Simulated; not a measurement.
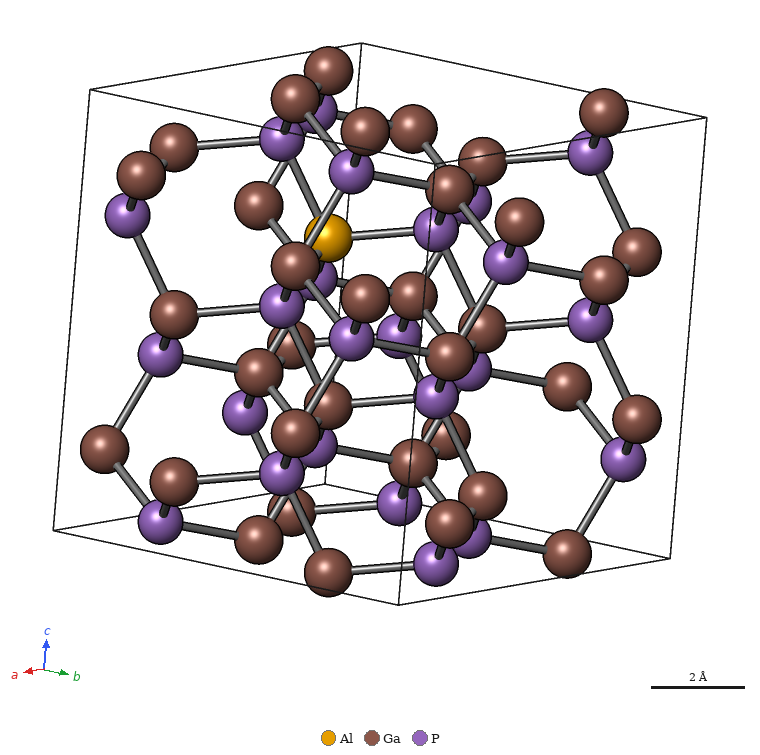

The structure as given in the input (ball-and-stick view of the cell of the calculation, seen at an oblique angle).

# Geometry relaxation, with input and output: AlGa₂₃P₂₄ (charge −1) (part 1 of 4)

AlGa₂₃P₂₄ (defect cell, 48 atoms in the cell, total charge −1), computed with DFT PBE, scalar-relativistic, plane waves, PAW, spin-polarised.

The structure derives from a Materials Project entry. It belongs to a series of runs on one base structure; here: Al on a Ga site (b), charge -1, atoms relaxed at the host's cell.

Input file:
```yaml
crystal:
  lattice:
    - [-7.7621949255, 0.0, -6.3938253833]
    - [3.8810974627, 6.7222579946, -6.3938253833]
    - [3.8810974627, -6.7222579946, -6.3938253833]
  atoms:
    - { symbol: Al, position: [0.5002335261, 0.3335668595, 0.6669001928], spin: 0.2 }
    - { symbol: Ga, position: [0.1666686385, 1.9718e-06, 0.3333353052] }
    - { symbol: Ga, position: [0.3333785796, 0.1665993418, 7.59064e-05] }
    - { symbol: Ga, position: [0.8334092397, 0.1667119129, 0.4999326752] }
    - { symbol: Ga, position: [0.3332660085, 0.6667425731, 0.5000452463] }
    - { symbol: Ga, position: [6.6452e-06, 0.3333554654, 0.1666705817] }
    - { symbol: Ga, position: [0.666700226, -3.95104e-05, 0.8334391906] }
    - { symbol: Ga, position: [0.500022132, 0.8333372484, 0.1666733119] }
    - { symbol: Ga, position: [0.1666271563, 0.5001058572, 0.8333668927] }
    - { symbol: Ga, position: [3.915e-06, 0.8333399785, 0.6666887987] }
    - { symbol: Ga, position: [0.6667725239, 0.5000335594, 0.3332938229] }
    - { symbol: Ga, position: [0.8333250651, 0.6666583985, -8.2682e-06] }
    - { symbol: Ga, position: [0.4999022842, 0.1666475319, 0.3333840209] }
    - { symbol: Ga, position: [0.1666625637, 0.8333157491, -1.0685e-06] }
    - { symbol: Ga, position: [0.3333141985, 5.06876e-05, 0.6665689509] }
    - { symbol: Ga, position: [0.8333322648, -4.103e-06, 0.1666490824] }
    - { symbol: Ga, position: [0.3333271506, 0.4999910915, 0.1667145483] }
    - { symbol: Ga, position: [4.78816e-05, 0.1666604839, 0.8333244248] }
    - { symbol: Ga, position: [0.6666577582, 0.8333812149, 0.4999938173] }
    - { symbol: Ga, position: [0.4999395971, 0.666742913, 0.8333513184] }
    - { symbol: Ga, position: [0.1667173543, 0.3332356176, 0.4999808652] }
    - { symbol: Ga, position: [-1.75843e-05, 0.6666655981, 0.3333292304] }
    - { symbol: Ga, position: [0.6666846518, 0.3332729305, 7.62463e-05] }
    - { symbol: Ga, position: [0.8334095797, 0.5000179851, 0.6666062638] }
    - { symbol: P, position: [0.3756524585, 0.2089857918, 0.5423191251], spin: 0.2 }
    - { symbol: P, position: [0.0419674261, 0.8753007594, 0.2086340928] }
    - { symbol: P, position: [0.2086895913, 0.0419407715, 0.8752875462] }
    - { symbol: P, position: [0.7086208795, 0.0420229247, 0.3752741049] }
    - { symbol: P, position: [0.2086074382, 0.5419542129, 0.375356258] }
    - { symbol: P, position: [0.8753485089, 0.208628275, 0.0419553222] }
    - { symbol: P, position: [0.5419559134, 0.8753495099, 0.7086437662] }
    - { symbol: P, position: [0.3752949417, 0.7086219889, 0.0420151756] }
    - { symbol: P, position: [0.0420161765, 0.3753104329, 0.7086225801] }
    - { symbol: P, position: [0.8752886556, 0.7086818423, 0.5419616083] }
    - { symbol: P, position: [0.5419770996, 0.3752892468, 0.2086828432] }
    - { symbol: P, position: [0.7086295548, 0.5419628881, 0.8752962214] }
    - { symbol: P, position: [0.7085086422, 0.3753053798, 0.5420728993], spin: 0.2 }
    - { symbol: P, position: [0.3752706431, 0.0419077884, 0.208668336] }
    - { symbol: P, position: [0.5419720465, 0.2087395659, 0.8751753088], spin: 0.2 }
    - { symbol: P, position: [0.0420016693, 0.2086039764, 0.3752411217] }
    - { symbol: P, position: [0.5419563979, 0.7086403078, 0.3753277094] }
    - { symbol: P, position: [0.2086610427, 0.3752897313, 0.0419736412] }
    - { symbol: P, position: [0.8753069745, 0.0419943761, 0.7086230646] }
    - { symbol: P, position: [0.7086777737, 0.8752223314, 0.0420017906] }
    - { symbol: P, position: [0.3754062326, 0.5418419755, 0.7086387131], spin: 0.2 }
    - { symbol: P, position: [0.2085744551, 0.8753350026, 0.5419373098] }
    - { symbol: P, position: [0.8753351239, 0.5420111071, 0.2085556648] }
    - { symbol: P, position: [0.0418889981, 0.7086684573, 0.8753444404] }
  host:
    lattice:
      - [3.8810974627, 0.0, 0.0]
      - [-1.9405487314, 3.3611289973, 0.0]
      - [0.0, 0.0, 6.3938253833]
    atoms:
      - { symbol: Ga, position: [0.6666666667, 0.3333333333, 0.4999503395] }
      - { symbol: Ga, position: [0.3333333333, 0.6666666667, -4.96605e-05] }
      - { symbol: P, position: [0.6666666667, 0.3333333333, 0.8740496605] }
      - { symbol: P, position: [0.3333333333, 0.6666666667, 0.3740496605] }
total_charge: -1
basis:
  ecutwfc: 420
  xc_grid: 2
kpoints:
  mp_grid: { grid: [2, 2, 2], shift: [0.5, 0.5, 0.5] }
hamiltonian:
  xc: pbe
scf:
  occupations: { method: gaussian, width: 0.01 }
output:
  forces: true
  stress: false
  eigenvalues: true
  populations: true
  charged_corrections:
    defect_position: [0.50001655, 0.33334989, 0.66668322]
    epsilon: [[12.1747, 0.0, 0.0], [0.0, 12.1747, 0.0], [0.0, 0.0, 12.9626]]
  write_density: true
  write_potential: true
  elf: true
  volumetric_format: npy
magnetization:
  spin_polarized: true
relax:
  adjacent_minimum: "off"
  f_tol: 0.025
  max_steps: 45
```

Run on 4 threads of Arm Neoverse V2, 24 GiB of memory available, shared host.

Command:
```bash
dft run input.yaml --threads 4 --pin off --max-ram 6144MiB --backend cpu --events-out ev --progress --plain --runs-dir out
```

The program's output:
```
Engine: dft, aarch64-unknown-linux-gnu
Pseudopotentials: kind: paw
Pseudopotential: Al, paw, valence charge 3, recommended cutoff 420 eV (normal), Al.paw
Pseudopotential: Ga, paw, valence charge 13, recommended cutoff 420 eV (normal), Ga.paw
Pseudopotential: P, paw, valence charge 5, recommended cutoff 420 eV (normal), P.paw
Functional definition: PBE
  parameter kappa = 0.804
  parameter beta = 0.06672455060314922
  exchange = pbe_x(kappa = kappa, mu = beta*pi^2/3)
  correlation = pbe_c(beta = beta)
Crystal: 48 atoms, lattice volume = 1000.879 Å³
Basis set: ecut = 420 eV, 19509 PW (Γ), exchange–correlation on 144×144×144 points (8 copies of the dense FFT grid, shifted against one another)
Bands: 260, of which v1, the nominal top of the filled ones, is band 212 counted from 1 (211 counted from 0)
Symmetry: 3 space group operations
Space group: R3 (ITA 146), of the structure as read, at distance tolerance 1.0e-4 Å
Magnetic group: BNS 146.10 (UNI 1240), of the structure as read, at distance tolerance 1.0e-4 Å
k-points: 2 of 8 (time reversal used)
Non-local potential: Al, projectors of the file, l = 0: 2, l = 1: 2, l = 2: 1
Non-local potential: Ga, projectors of the file, l = 0: 2, l = 1: 2, l = 2: 3, l = 3: 1
Non-local potential: P, projectors of the file, l = 0: 2, l = 1: 2, l = 2: 2
PAW form: soft (Blöchl's): semilocal exchange-correlation on the pseudo side does not see the compensation charge
PAW one-centre angular grid: Al, 110 points (default); XC on 64 Gauss nodes
PAW one-centre angular grid: Ga, 590 points (default); XC on 64 Gauss nodes
PAW one-centre angular grid: P, 110 points (default); XC on 64 Gauss nodes
Initial density: superposition of atomic densities (chi_scale 0.1, normalization cell, long waves kept (reshape's long-wave potential 0.07 eV rms))
Starting moments: Σ|m| = 1 μB on 5 of 48 sites
Initial wavefunctions: pseudopotential atomic-orbital guess
Functional: x = pbe(κ = 0.804, μ = 0.2195149727645171), c = pbe(β = 0.06672455060314922)
SCF iter   1: F=—  HF=-105702.724122 eV  |F-HF|=—  |Δ(HF+E_count)|=         —  Δρ=2.28e-2 (↑2.20e-2 ↓2.28e-2)  dr2=2.70e1  dr2_m=2.03e-2  M=0.481 μB ∫|m|=0.518 μB  β_m=0.30  ethr=3.10e-3  ⟨swp⟩=8.5  Hψ=4398  notcnv=0  defer=5
preconditioner: auto → Resta (q_TF=auto, 2.363 Å⁻¹)  ε∞=4.5  [insulator: Δε(μ)=0.028 eV  Ē_g=12.888 eV  σ=0.010 eV  W_gap=0.95  n_scr=220 (ndim 8)  ℏωp=24.1 eV  f_vac=0.000  D(μ)=6.50/eV (n_scr^D=20)  ε∞_Penn≈4.5]
spin=Collinear: Resta preconditioning applied to the charge; magnetization (m = ρ↑ − ρ↓) channel mixes plain (no charge-response kernel on spin).
SCF iter   2: F=—  HF=-105697.951598 eV  |F-HF|=—  |Δ(HF+E_count)|=    4.77e0  Δρ=1.61e-2 (↑1.56e-2 ↓1.61e-2)  dr2=1.15e1  dr2_m=1.10e-2  M=0.469 μB ∫|m|=0.505 μB  β_m=0.30  ethr=3.10e-3  ⟨swp⟩=3.0  Hψ=1994  notcnv=0  defer=168
SCF iter   3: F=—  HF=-105695.505495 eV  |F-HF|=—  |Δ(HF+E_count)|=    2.45e0  Δρ=5.38e-3 (↑5.35e-3 ↓5.38e-3)  dr2=8.94e-1  dr2_m=6.25e-3  M=0.446 μB ∫|m|=0.486 μB  β_m=0.30  ethr=2.73e-3  ⟨swp⟩=3.0  Hψ=1305  notcnv=0  defer=168
SCF iter   4: F=—  HF=-105695.481078 eV  |F-HF|=—  |Δ(HF+E_count)|=   2.44e-2  Δρ=1.92e-3 (↑1.92e-3 ↓1.82e-3)  dr2=1.37e-1  dr2_m=3.40e-3  M=0.456 μB ∫|m|=0.493 μB  β_m=0.30  ethr=2.11e-4  ⟨swp⟩=3.0  Hψ=2092  notcnv=0  defer=160
SCF iter   5: F=—  HF=-105695.492867 eV  |F-HF|=—  |Δ(HF+E_count)|=   1.18e-2  Δρ=8.84e-4 (↑8.84e-4 ↓8.61e-4)  dr2=2.70e-2  dr2_m=1.85e-3  M=0.464 μB ∫|m|=0.500 μB  β_m=0.30  ethr=3.24e-5  ⟨swp⟩=3.8  Hψ=1771  notcnv=0  defer=160
SCF iter   6: F=—  HF=-105695.500380 eV  |F-HF|=—  |Δ(HF+E_count)|=   7.51e-3  Δρ=6.42e-4 (↑5.93e-4 ↓6.42e-4)  dr2=1.23e-2  dr2_m=1.03e-3  M=0.470 μB ∫|m|=0.506 μB  β_m=0.30  ethr=6.39e-6  ⟨swp⟩=2.8  Hψ=1778  notcnv=0  defer=160
SCF iter   7: F=—  HF=-105695.511447 eV  |F-HF|=—  |Δ(HF+E_count)|=   1.11e-2  Δρ=3.04e-4 (↑3.04e-4 ↓2.86e-4)  dr2=1.13e-3  dr2_m=5.75e-4  M=0.472 μB ∫|m|=0.509 μB  β_m=0.30  ethr=2.91e-6  ⟨swp⟩=3.8  Hψ=2049  notcnv=0  defer=160
Mixer restart at iter 7: flushing history
spin-set hold released at iteration 7 (site moments contracting): the magnetisation degrees of freedom join the quasi-Newton model from the next iteration; the mixer history was flushed
SCF iter   8: F=—  HF=-105695.512358 eV  |F-HF|=—  |Δ(HF+E_count)|=   9.10e-4  Δρ=2.31e-4 (↑2.31e-4 ↓2.24e-4)  dr2=6.11e-4  dr2_m=3.26e-4  M=0.476 μB ∫|m|=0.513 μB  β_m=0.65  ethr=2.67e-7  ⟨swp⟩=2.2  Hψ=1137  notcnv=0  defer=160
SCF iter   9: F=—  HF=-105695.513975 eV  |F-HF|=—  |Δ(HF+E_count)|=   1.62e-3  Δρ=4.54e-5 (↑4.54e-5 ↓3.82e-5)  dr2=7.30e-5  dr2_m=7.58e-6  M=0.486 μB ∫|m|=0.529 μB  β_m=0.65  ethr=1.44e-7  ⟨swp⟩=2.2  Hψ=1511  notcnv=0  defer=160
SCF iter  10: F=—  HF=-105695.514090 eV  |F-HF|=—  |Δ(HF+E_count)|=   1.15e-4  Δρ=1.89e-5 (↑1.89e-5 ↓1.66e-5)  dr2=1.40e-5  dr2_m=6.79e-7  M=0.488 μB ∫|m|=0.534 μB  β_m=0.74  ethr=3.69e-9  ⟨swp⟩=21.8  Hψ=12138  notcnv=0
SCF iter  11: F=—  HF=-105695.514117 eV  |F-HF|=—  |Δ(HF+E_count)|=   2.69e-5  Δρ=9.45e-6 (↑9.45e-6 ↓9.45e-6)  dr2=4.62e-6  dr2_m=8.37e-8  M=0.488 μB ∫|m|=0.535 μB  β_m=0.82  ethr=3.31e-9  ⟨swp⟩=13.2  Hψ=9331  notcnv=0
SCF iter  12: F=-105695.514124 eV  HF=-105695.514124 eV  |F-HF|=3.48e-7  |Δ(HF+E_count)|=   6.63e-6  Δρ=2.03e-6 (↑2.03e-6 ↓1.97e-6)  dr2=2.58e-7  dr2_m=5.69e-9  M=0.488 μB ∫|m|=0.536 μB  ethr=1.09e-9  ⟨swp⟩=12.2  Hψ=8637  notcnv=0
SCF 1 converged in 12 iterations: F = -105695.514124 eV  dr2 = 2.58e-7
  greatest PAW one-centre occupation: 0.994 electrons in one spin orbital (limit 2), on the Ga atom at site 2 (counted from 0), in its partial waves of l = 2
relax step   1: F+E_penalty+E_count = -105695.51412385 eV  Δ(F+E_penalty+E_count) = +0.000e0 eV  max|allowed force component| = 8.113e-2 eV/Å  Δτ_max = 0.0000 Å  (12 SCF iters, dr2 threshold 1.56e-5 eV, accepted)
Initial density: handed on by an earlier stage of this run
Starting moments: Σ|m| = 1 μB on 5 of 48 sites; this step starts from the density that it was given
Initial wavefunctions: those handed on with the density
iter 1 solved again at ethr=1.86e-7 eV; its pass at ethr=3.10e-3 eV (dr2=7.88e-4 eV) is discarded
SCF iter   1: F=—  HF=-105695.520826 eV  |F-HF|=—  |Δ(HF+E_count)|=         —  Δρ=1.50e-4 (↑1.46e-4 ↓1.50e-4)  dr2=8.57e-4  dr2_m=6.03e-7  M=0.488 μB ∫|m|=0.536 μB  β_m=0.30  ethr=1.86e-7  ⟨swp⟩=3.0  Hψ=2896  notcnv=0  defer=167
preconditioner: auto → Resta (q_TF=auto, 2.363 Å⁻¹)  ε∞=4.1  [insulator: Δε(μ)=0.032 eV  Ē_g=13.669 eV  σ=0.010 eV  W_gap=0.98  n_scr=220 (ndim 8)  ℏωp=24.1 eV  f_vac=0.019  D(μ)=4.26/eV (n_scr^D=12)  ε∞_Penn≈4.1]
spin=Collinear: Resta preconditioning applied to the charge; magnetization (m = ρ↑ − ρ↓) channel mixes plain (no charge-response kernel on spin).
SCF iter   2: F=—  HF=-105695.520731 eV  |F-HF|=—  |Δ(HF+E_count)|=   9.50e-5  Δρ=1.07e-4 (↑1.04e-4 ↓1.07e-4)  dr2=3.70e-4  dr2_m=3.47e-7  M=0.488 μB ∫|m|=0.536 μB  β_m=0.60  ethr=1.86e-7  ⟨swp⟩=2.0  Hψ=985  notcnv=0  defer=167
SCF iter   3: F=—  HF=-105695.520690 eV  |F-HF|=—  |Δ(HF+E_count)|=   4.09e-5  Δρ=1.81e-5 (↑1.81e-5 ↓1.80e-5)  dr2=1.12e-5  dr2_m=2.48e-8  M=0.488 μB ∫|m|=0.536 μB  β_m=0.74  ethr=8.74e-8  ⟨swp⟩=2.0  Hψ=1161  notcnv=0  defer=167
SCF iter   4: F=—  HF=-105695.521028 eV  |F-HF|=—  |Δ(HF+E_count)|=   3.38e-4  Δρ=6.22e-6 (↑6.17e-6 ↓6.22e-6)  dr2=1.36e-6  dr2_m=2.59e-9  M=0.488 μB ∫|m|=0.536 μB  β_m=0.64  ethr=2.66e-9  ⟨swp⟩=2.0  Hψ=1721  notcnv=0  defer=167
SCF iter   5: F=—  HF=-105695.521028 eV  |F-HF|=—  |Δ(HF+E_count)|=   6.59e-7  Δρ=2.36e-6 (↑2.36e-6 ↓2.35e-6)  dr2=2.06e-7  dr2_m=3.96e-10  M=0.488 μB ∫|m|=0.536 μB  β_m=0.70  ethr=3.20e-10  ⟨swp⟩=2.0  Hψ=1721  notcnv=0  defer=167
SCF iter   6: F=-105695.521028 eV  HF=-105695.521028 eV  |F-HF|=3.73e-8  |Δ(HF+E_count)|=   1.39e-7  Δρ=8.92e-7 (↑8.92e-7 ↓8.80e-7)  dr2=3.69e-8  dr2_m=5.42e-11  M=0.488 μB ∫|m|=0.536 μB  ethr=2.36e-11  ⟨swp⟩=16.2  Hψ=7161  notcnv=0
SCF 2 converged in 6 iterations: F = -105695.521028 eV  dr2 = 3.69e-8
  greatest PAW one-centre occupation: 0.994 electrons in one spin orbital (limit 2), on the Ga atom at site 10 (counted from 0), in its partial waves of l = 2
relax step   2: F+E_penalty+E_count = -105695.52102780 eV  Δ(F+E_penalty+E_count) = -6.904e-3 eV  max|allowed force component| = 3.185e-2 eV/Å  Δτ_max = 0.0052 Å  (6 SCF iters, accepted)
SCF iter   1: F=—  HF=-105695.521742 eV  |F-HF|=—  |Δ(HF+E_count)|=         —  Δρ=7.52e-5 (↑7.41e-5 ↓7.52e-5)  dr2=1.61e-4  dr2_m=1.36e-7  M=0.488 μB ∫|m|=0.536 μB  β_m=0.30  ethr=5.48e-7  ⟨swp⟩=3.8  Hψ=2731  notcnv=0  defer=164
preconditioner: auto → Resta (q_TF=auto, 2.363 Å⁻¹)  ε∞=4.1  [insulator: Δε(μ)=0.032 eV  Ē_g=13.669 eV  σ=0.010 eV  W_gap=0.98  n_scr=220 (ndim 8)  ℏωp=24.1 eV  f_vac=0.019  D(μ)=4.32/eV (n_scr^D=12)  ε∞_Penn≈4.1]
spin=Collinear: Resta preconditioning applied to the charge; magnetization (m = ρ↑ − ρ↓) channel mixes plain (no charge-response kernel on spin).
SCF iter   2: F=—  HF=-105695.521725 eV  |F-HF|=—  |Δ(HF+E_count)|=   1.64e-5  Δρ=5.43e-5 (↑5.35e-5 ↓5.43e-5)  dr2=8.03e-5  dr2_m=7.91e-8  M=0.488 μB ∫|m|=0.536 μB  β_m=0.65  ethr=3.80e-8  ⟨swp⟩=1.0  Hψ=1196  notcnv=0  defer=164
SCF iter   3: F=—  HF=-105695.522052 eV  |F-HF|=—  |Δ(HF+E_count)|=   3.27e-4  Δρ=6.93e-6 (↑6.93e-6 ↓6.92e-6)  dr2=1.90e-6  dr2_m=3.94e-9  M=0.488 μB ∫|m|=0.536 μB  β_m=0.73  ethr=1.90e-8  ⟨swp⟩=2.0  Hψ=1160  notcnv=0  defer=164
SCF iter   4: F=—  HF=-105695.522052 eV  |F-HF|=—  |Δ(HF+E_count)|=   2.59e-7  Δρ=2.94e-6 (↑2.94e-6 ↓2.92e-6)  dr2=3.23e-7  dr2_m=5.62e-10  M=0.488 μB ∫|m|=0.536 μB  β_m=0.65  ethr=4.50e-10  ⟨swp⟩=2.0  Hψ=1722  notcnv=0  defer=164
SCF iter   5: F=-105695.522052 eV  HF=-105695.522052 eV  |F-HF|=4.58e-8  |Δ(HF+E_count)|=   1.00e-7  Δρ=1.24e-6 (↑1.24e-6 ↓1.22e-6)  dr2=5.80e-8  dr2_m=1.30e-10  M=0.488 μB ∫|m|=0.536 μB  ethr=2.36e-11  ⟨swp⟩=15.5  Hψ=7693  notcnv=0
SCF 3 converged in 5 iterations: F = -105695.522052 eV  dr2 = 5.80e-8
  greatest PAW one-centre occupation: 0.994 electrons in one spin orbital (limit 2), on the Ga atom at site 6 (counted from 0), in its partial waves of l = 2
relax step   3: F+E_penalty+E_count = -105695.52205228 eV  Δ(F+E_penalty+E_count) = -1.024e-3 eV  max|allowed force component| = 4.604e-3 eV/Å  Δτ_max = 0.0024 Å  (5 SCF iters, accepted)
```

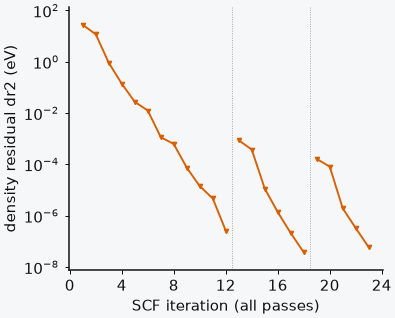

Convergence of the self-consistent field: density residual dr2 against the SCF iteration. The dotted lines part the SCF passes of the relaxation: geometry steps, rejected trials and re-solves on a re-selected basis. The passes take 12, 6 and 5 iterations.
